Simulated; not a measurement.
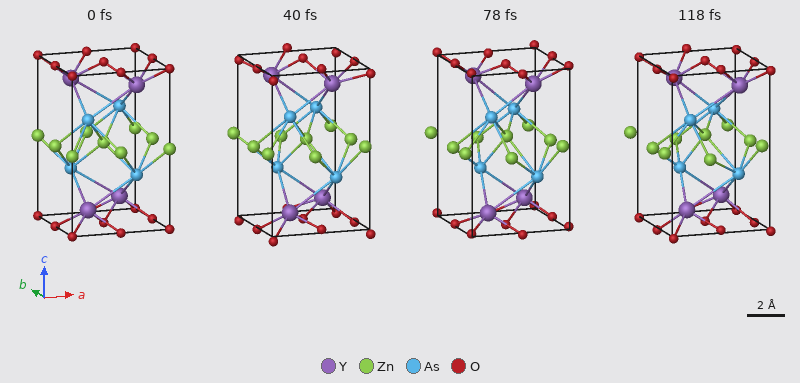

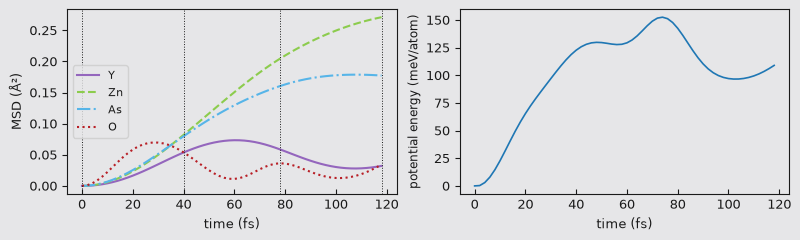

A Born-Oppenheimer molecular dynamics run of a 16-atom cell of YZnAsO (set up in P4/nmm), 118 fs long. Frames and the history of the run. The picture is a ball-and-stick view of the simulation cell, seen slightly off an axis. Bonds to atoms that aren't drawn are left out.

Method: DFT PBEsol, scalar-relativistic, plane waves, PAW. Settings: plane-wave cutoff 420 eV; k-point mesh 2 × 2 × 2; Fermi-Dirac smearing 0.155 eV; volume 1.06 times that of the reference crystal; constant energy (NVE); velocities drawn for 1800 K; time step 2 fs.

Input file:
```yaml
crystal:
  lattice:
    - [4.0526734383, -4.0526734383, 0.0]
    - [4.0526734383, 4.0526734383, 0.0]
    - [0.0, 0.0, 9.1388570218]
  atoms:
    - { symbol: "Y", position: [0.75, 0.25, 0.878261] }
    - { symbol: "Y", position: [0.25, 0.75, 0.878261] }
    - { symbol: "Y", position: [0.25, 0.25, 0.121739] }
    - { symbol: "Y", position: [0.75, 0.75, 0.121739] }
    - { symbol: Zn, position: [0.0, 0.0, 0.5] }
    - { symbol: Zn, position: [0.5, 0.5, 0.5] }
    - { symbol: Zn, position: [0.0, 0.5, 0.5] }
    - { symbol: Zn, position: [0.5, 0.0, 0.5] }
    - { symbol: As, position: [0.75, 0.25, 0.31777] }
    - { symbol: As, position: [0.25, 0.75, 0.31777] }
    - { symbol: As, position: [0.25, 0.25, 0.68223] }
    - { symbol: As, position: [0.75, 0.75, 0.68223] }
    - { symbol: O, position: [0.0, 0.0, 0.0] }
    - { symbol: O, position: [0.5, 0.5, 0.0] }
    - { symbol: O, position: [0.0, 0.5, 0.0] }
    - { symbol: O, position: [0.5, 0.0, 0.0] }
basis:
  ecutwfc: 420
kpoints:
  mp_grid: { grid: [2, 2, 2], shift: [0.5, 0.5, 0.5] }
hamiltonian:
  xc: pbesol
scf:
  occupations: { method: fermi_dirac, width: 0.1551 }
  lower_state_search: "off"
  convergence: { dr2_threshold: 1.0e-07 }
output:
  forces: true
  stress: true
md:
  timestep: 2.0
  n_steps: 59
  ensemble: nve
  temperature: 1800.0
  initial_velocities: maxwell_boltzmann
  seed: 13626
```

Command:
```bash
dft run input.yaml --threads 4 --pin off --max-ram 5120MiB --backend cpu --events-out ev --progress --plain --runs-dir out
```

**What happens in this trajectory?**

Root-mean-square distances from the starting positions over the second half, with the common drift of all atoms taken out: Zn 0.47 Å, As 0.41 Å, Y 0.22 Å, O 0.15 Å. The run lasts only 118 fs, too short to tell vibration from diffusion. The mean temperature in the second half is 811 K (standard deviation 168 K). The potential energy is still drifting at the end, so the run hasn't reached equilibrium. The potential energy in the second half lies on average 120 meV per atom above the first frame. The mean pressure there is −3.9 GPa. The total energy stays between 0 and 0.27 meV per atom of its start. A straight-line fit has a slope that amounts to +0.029 meV per atom over 118 fs (under 0.1 % of the mean kinetic energy), and the ripple about it is 0.1 % of the kinetic energy's fluctuation. With a drift under 2 % and a ripple under 7 %, the integration is accurate.

Time and hardware: the PBEsol dynamics run behind this (16 atoms in its input) took 82 s of wall time on 4 threads of Intel Xeon 6975P-C (Granite Rapids), with a peak memory of 1 GiB. The host was shared, and the program was a development build.
